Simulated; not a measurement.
Consider AlGaN$_{2}$.

```yaml
crystal:
  lattice:
    - [3.16831, 0.00000, 0.00000]
    - [0.00000, 3.16831, 0.00000]
    - [0.00000, 0.00000, 4.46289]
  atoms:
    - { symbol: Al, position: [0.45266, 0.50000, 0.50000] }
    - { symbol: Ga, position: [0.02584, 0.00000, 0.00000] }
    - { symbol: N, position: [0.50285, 0.00000, 0.73827] }
    - { symbol: N, position: [0.95974, 0.50000, 0.26173] }
```

Space group Pm; a cell that goes back to a database of computed crystals (as listed there, or changed since), not necessarily the ambient phase; not relaxed (largest force 1.3 eV/Å).

The calculation used DFT PBE, scalar-relativistic, plane waves, PAW.

Q: Predict the valence pseudo-density and electron localisation function between the atoms.

A: Al–N (1.89 Å): ρ at the midpoint is about 0.7 e/Å³; the ELF peaks at about 0.90 between the atoms (a polar covalent bond).

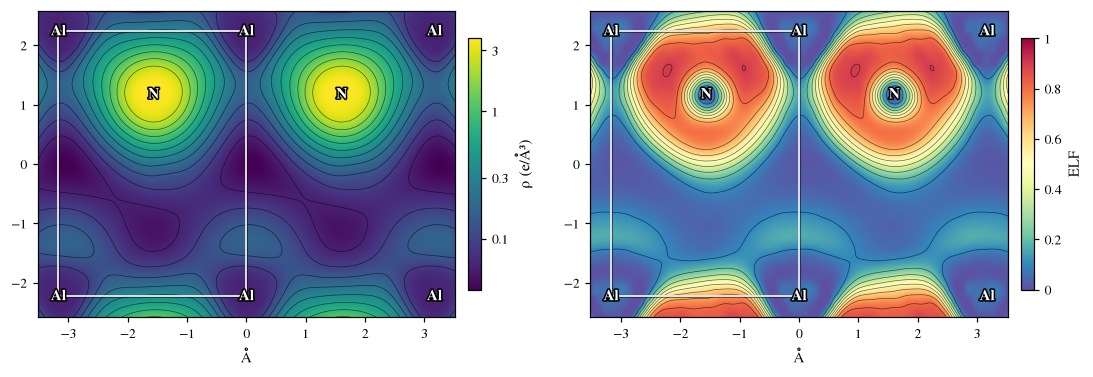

Computed valence pseudo-density and electron localisation function on the (010) plane of the conventional cell, in this order. 

The PBE single point behind this (4 atoms in its input) took 28 s of wall time on one thread of Arm Neoverse N1, with a peak memory of 0.41 GiB. Launch command: `dft run input.yaml --threads 1 --pin off --max-ram 2048MiB --backend cpu --events-out ev --progress --plain --runs-dir out`. The host was shared with other jobs. The program was a development build.
